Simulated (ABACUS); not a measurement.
## Electronic-structure run, with input and output: ZnSe (part 2 of 2)

The same run, continued: ZnSe (F-43m, 2 atoms in the cell); Kohn-Sham DFT of a periodic cell, TPSS, SG15 ONCV 1.2 PBE, no spin polarisation (ABACUS 3.10.1); cutoff 1374.17 eV, 5×5×5 k-mesh, fermi-dirac of 0.05 eV. The structure derives from an entry of the Crystallography Open Database.

Geometry of the input (Å; fractional positions):
```
0.0000  2.8338  2.8338
2.8338  0.0000  2.8338
2.8338  2.8338  0.0000
Se 0.7500  0.7500  0.7500
Zn 0.0000  0.0000  0.0000
```

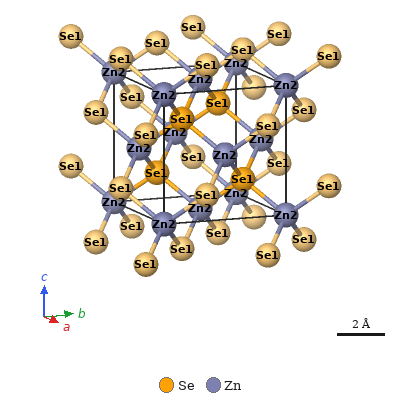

Fig. 1: The structure as given in the input (ball-and-stick view of the cell 4 times as large as that of the calculation, set on its symmetry axes, seen slightly off an axis; neighbours outside the cell are drawn fainter; atoms are numbered from 1 in the order of the input).

What the program printed, continued
```
 Density error is 0.0471520310643
                          Error Threshold = 0.00034104682247
----------------------------------------------------------
     Energy           Rydberg                 eV
----------------------------------------------------------
 E_KohnSham     -419.1302258240      -5702.5592752337
 E_Harris       -414.6535501805      -5641.6509783840
 E_Fermi        0.5523961810         7.5157356154
----------------------------------------------------------

 PW ALGORITHM --------------- ION=   1  ELEC=   3--------------------------------

 Density error is 0.00360693165719
                          Error Threshold = 0.000181353965632
----------------------------------------------------------
     Energy           Rydberg                 eV
----------------------------------------------------------
 E_KohnSham     -419.1413688045      -5702.7108832600
 E_Harris       -418.3604145183      -5692.0854550911
 E_Fermi        0.5623203893         7.6507613962
----------------------------------------------------------

 PW ALGORITHM --------------- ION=   1  ELEC=   4--------------------------------

 Density error is 0.000849566785899
                          Error Threshold = 1.38728140661e-05
----------------------------------------------------------
     Energy           Rydberg                 eV
----------------------------------------------------------
 E_KohnSham     -419.1425181331      -5702.7265206779
 E_Harris       -419.5815543363      -5708.6999146709
 E_Fermi        0.5743539961         7.8144870160
----------------------------------------------------------

 PW ALGORITHM --------------- ION=   1  ELEC=   5--------------------------------

 Density error is 5.42167179767e-05
                          Error Threshold = 3.26756456115e-06
----------------------------------------------------------
     Energy           Rydberg                 eV
----------------------------------------------------------
 E_KohnSham     -419.1425753583      -5702.7272992675
 E_Harris       -419.2478075553      -5704.1590567590
 E_Fermi        0.5716611855         7.7778494481
----------------------------------------------------------

 PW ALGORITHM --------------- ION=   1  ELEC=   6--------------------------------

 Density error is 1.11616890853e-05
                          Error Threshold = 2.08525838372e-07
----------------------------------------------------------
     Energy           Rydberg                 eV
----------------------------------------------------------
 E_KohnSham     -419.1425990697      -5702.7276218769
 E_Harris       -419.0945840004      -5702.0743433454
 E_Fermi        0.5712881926         7.7727746201
----------------------------------------------------------

 PW ALGORITHM --------------- ION=   1  ELEC=   7--------------------------------

 Density error is 4.74632969323e-07
                          Error Threshold = 4.2929573405e-08
----------------------------------------------------------
     Energy           Rydberg                 eV
----------------------------------------------------------
 E_KohnSham     -419.1426005943      -5702.7276426204
 E_Harris       -419.1354837367      -5702.6308128050
 E_Fermi        0.5715092525         7.7757822936
----------------------------------------------------------

 PW ALGORITHM --------------- ION=   1  ELEC=   8--------------------------------

 Density error is 2.25358807173e-07
                          Error Threshold = 1.82551142047e-09
----------------------------------------------------------
     Energy           Rydberg                 eV
----------------------------------------------------------
 E_KohnSham     -419.1426008470      -5702.7276460592
 E_Harris       -419.1482137320      -5702.8040132774
 E_Fermi        0.5715635610         7.7765211990
----------------------------------------------------------

 PW ALGORITHM --------------- ION=   1  ELEC=   9--------------------------------

 Density error is 1.21527883688e-09
                          Error Threshold = 8.66764642972e-10
----------------------------------------------------------
     Energy           Rydberg                 eV
----------------------------------------------------------
 E_KohnSham     -419.1426008958      -5702.7276467222
 E_KS(sigma->0) -419.1426008952      -5702.7276467148
 E_Harris       -419.1425440440      -5702.7268732149
 E_band         -47.8891851862       -651.5657911088
 E_one_elec     -353.5687348688      -4810.5494288666
 E_Hartree      179.4886897445       2442.0689070791
 E_xc           -40.4480680869       -550.3241990737
 E_Ewald        -204.6144876835      -2783.9229258463
 E_entropy(-TS) -0.0000000011        -0.0000000147
 E_descf        0.0000000000         0.0000000000
 E_exx          0.0000000000         0.0000000000
 E_Fermi        0.5715740273         7.7766635996
----------------------------------------------------------

 charge density convergence is achieved
 final etot is -5702.7276467 eV
 EFERMI = 7.7766635996 eV

 STATE ENERGY(eV) AND OCCUPATIONS    NSPIN == 1
 1/3 kpoint (Cartesian) = 0.0000 0.0000 0.0000 (5209 pws)
       1       -118.607      0.0160000
       2       -72.8027      0.0160000
       3       -72.8027      0.0160000
       4       -72.8027      0.0160000
       5       -6.47900      0.0160000
       6       0.425771      0.0160000
       7       0.425771      0.0160000
       8       0.425771      0.0160000
       9       0.790983      0.0160000
      10       0.790983      0.0160000
      11        7.00318      0.0160000
      12        7.00318      0.0160000
      13        7.00318      0.0160000
      14        8.49511    9.20055e-09
      15        13.0396    3.09733e-48
      16        13.0396    3.09733e-48
      17        13.0396    3.09733e-48
      18        17.1309    9.00597e-84
      19        18.7064        0.00000
      20        18.7064        0.00000
      21        20.2627        0.00000
      22        20.2627        0.00000
      23        20.2627        0.00000

 2/3 kpoint (Cartesian) = 0.035288 0.035288 0.035288 (5258 pws)
       1       -118.607       0.128000
       2       -72.8028       0.128000
       3       -72.8027       0.128000
       4       -72.8027       0.128000
       5       -6.23129       0.128000
       6       0.454910       0.128000
       7       0.462422       0.128000
       8       0.462422       0.128000
       9       0.789817       0.128000
      10       0.789817       0.128000
      11        4.64567       0.128000
      12        6.66283       0.128000
      13        6.66283       0.128000
      14        9.88429    6.31794e-20
      15        13.2678    2.57928e-49
      16        13.5524    8.70169e-52
      17        13.5524    8.70169e-52
      18        17.5723    1.05539e-86
      19        17.5723    1.05539e-86
      20        18.1128        0.00000
      21        20.2428        0.00000
      22        23.2807        0.00000
      23        23.2807        0.00000

 3/3 kpoint (Cartesian) = 0.070577 0.070577 0.070577 (5264 pws)
       1       -118.607       0.128000
       2       -72.8028       0.128000
       3       -72.8027       0.128000
       4       -72.8027       0.128000
       5       -5.76855       0.128000
       6       0.508207       0.128000
       7       0.508207       0.128000
       8       0.744534       0.128000
       9       0.805901       0.128000
      10       0.805901       0.128000
      11        2.27244       0.128000
      12        6.20503       0.128000
      13        6.20503       0.128000
      14        9.80358    3.17404e-19
      15        13.6256    2.01462e-52
      16        13.6256    2.01462e-52
      17        15.3553    1.90538e-67
      18        17.6854    1.09875e-87
      19        19.1726        0.00000
      20        19.1726        0.00000
      21        22.5604        0.00000
      22        23.4821        0.00000
      23        23.4821        0.00000

------------------------------------------------------------------------------------------
 TOTAL-FORCE (eV/Angstrom)
------------------------------------------------------------------------------------------
                       Se1         0.0000000000         0.0000000000         0.0000000000
                       Zn1         0.0000000000         0.0000000000         0.0000000000
------------------------------------------------------------------------------------------

----------------------------------------------------------------
 TOTAL-STRESS (KBAR)
----------------------------------------------------------------
        22.8111833546        -0.0000000000        -0.0000000000
        -0.0000000000        22.8111833546         0.0000000000
        -0.0000000000         0.0000000000        22.8111833546
----------------------------------------------------------------
 TOTAL-PRESSURE: 22.811183 KBAR

 --------------------------------------------
 !FINAL_ETOT_IS -5702.7276467221754501 eV
 --------------------------------------------
```

Standard output
```
ABACUS v3.10.1

               Atomic-orbital Based Ab-initio Computation at UStc

 dft_functional readin is: MGGA_X_TPSS+MGGA_C_TPSS
 dft_functional in pseudopot file is: PBE
 Please make sure this is what you need
 dft_functional readin is: MGGA_X_TPSS+MGGA_C_TPSS
 dft_functional in pseudopot file is: PBE
 Please make sure this is what you need

%%%%%%%%%%%%%%%%%%%%%%%%%%%%%%%%%%%%%%%%%%%%%%%%%%%%%%%%%%%%%%%%%%%%%%%%%%%%%%%%%%%%%%%%%%%%%%%%%%%%%%%%%
 Warning: the number of valence electrons in pseudopotential > 12 for Zn: [Ar] 3d10 4s2
 Pseudopotentials with additional electrons can yield (more) accurate outcomes, but may be less efficient.
 If you're confident that your chosen pseudopotential is appropriate, you can safely ignore this warning.
%%%%%%%%%%%%%%%%%%%%%%%%%%%%%%%%%%%%%%%%%%%%%%%%%%%%%%%%%%%%%%%%%%%%%%%%%%%%%%%%%%%%%%%%%%%%%%%%%%%%%%%%%

 UNIFORM GRID DIM        : 50 * 50 * 50
 UNIFORM GRID DIM(BIG)   : 50 * 50 * 50
func,idMGGA_X_TPSS 202
func,idMGGA_C_TPSS 231
 ---------------------------------------------------------
 Self-consistent calculations for electrons
 ---------------------------------------------------------
 SPIN    KPOINTS         PROCESSORS  THREADS
 1       10              4           4
 ---------------------------------------------------------
 Use plane wave basis
 ---------------------------------------------------------
 ELEMENT NATOM       XC
 Se      1
 Zn      1
 ---------------------------------------------------------
 Initial plane wave basis and FFT box
 ---------------------------------------------------------
 -------------------------------------------
 SELF-CONSISTENT :
 -------------------------------------------
 START CHARGE      : atomic
 ITER       ETOT/eV          EDIFF/eV         DRHO         DKIN
 DA1     -5.70178335e+03   0.00000000e+00   8.8672e-02   8.2406e-01
 DA2     -5.70255928e+03  -7.75923572e-01   4.7152e-02   4.7019e-01
 DA3     -5.70271088e+03  -1.51608026e-01   3.6069e-03   1.0316e-01
 DA4     -5.70272652e+03  -1.56374180e-02   8.4957e-04   1.5081e-02
 DA5     -5.70272730e+03  -7.78589526e-04   5.4217e-05   2.2408e-03
 DA6     -5.70272762e+03  -3.22609454e-04   1.1162e-05   4.2682e-03
 DA7     -5.70272764e+03  -2.07434360e-05   4.7463e-07   3.1253e-04
 DA8     -5.70272765e+03  -3.43881850e-06   2.2536e-07   4.5495e-04
 DA9     -5.70272765e+03  -6.62994661e-07   1.2153e-09   3.3592e-04
----------------------------------------------------------------
 TOTAL-STRESS (KBAR)
----------------------------------------------------------------
        22.8111833546        -0.0000000000        -0.0000000000
        -0.0000000000        22.8111833546         0.0000000000
        -0.0000000000         0.0000000000        22.8111833546
----------------------------------------------------------------
 TOTAL-PRESSURE: 22.811183 KBAR
```

Key numbers

| quantity | value |
| --- | --- |
| outcome | converged |
| space group (tolerance 0.01 Å) | F-43m (216) |
| electrons treated | 26 |
| free energy | −5702.7276 eV |
| Fermi energy of the self-consistent step | 7.777 eV |
| gap on the k-point mesh | 1.49 eV |
| pressure | 2.28 GPa |
| largest force (length of the vector) | under 0.001 eV/Å |
| hardware | 4 threads of Intel Xeon (Sapphire Rapids), 64 GiB of memory available, shared host |
